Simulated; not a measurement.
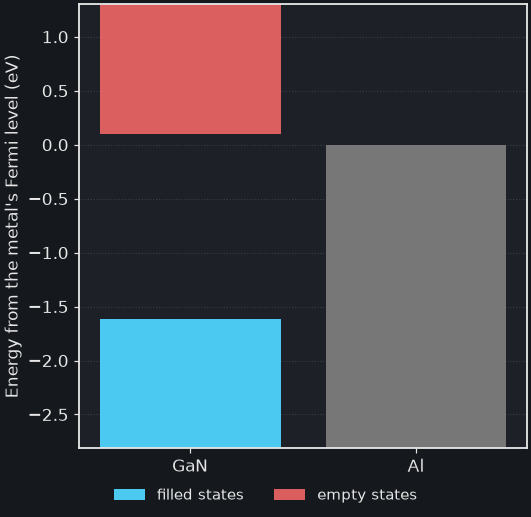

Band line-up at the interface of GaN(110) with a film of Al(111) strained to its plane (in-plane strains 5.9 and −2.5 %); bulk band edges are aligned through the mean electrostatic potential of the relaxed stack. Computed with an electronic-structure code: DFT PBE, scalar-relativistic, plane waves, PAW.

What barriers do electrons and holes meet at this contact?

The Fermi level of Al lies 1.61 eV above the valence top of GaN and 0.10 eV below its conduction bottom, so the barrier is lower for electrons.

Semilocal gaps are too small, which bears most on the conduction side.
